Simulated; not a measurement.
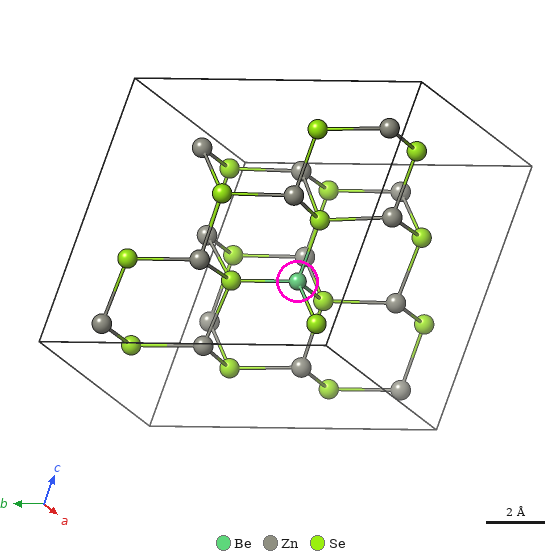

Drawn in the ball-and-stick manner and seen from a general direction. The supercell is drawn as a box. The host is ZnSe, in a cell of 32 sites, and the cell is neutral. A ring marks the defect's site.

> Where does the cell differ from the host, and how?

Beryllium on a zinc site (a substitutional impurity). It is bonded to four Se in a tetrahedral arrangement at about 2.3 Å.

The atoms were relaxed in the host's cell with DFT PBE, scalar-relativistic, plane waves, PAW.

Timing: the PBE relaxation behind this (32 atoms in its input) took 36 s of wall time on 8 threads of Arm Neoverse V1, with a peak memory of 2.2 GiB. The machine was shared, so the time is rough. The program was a development build.
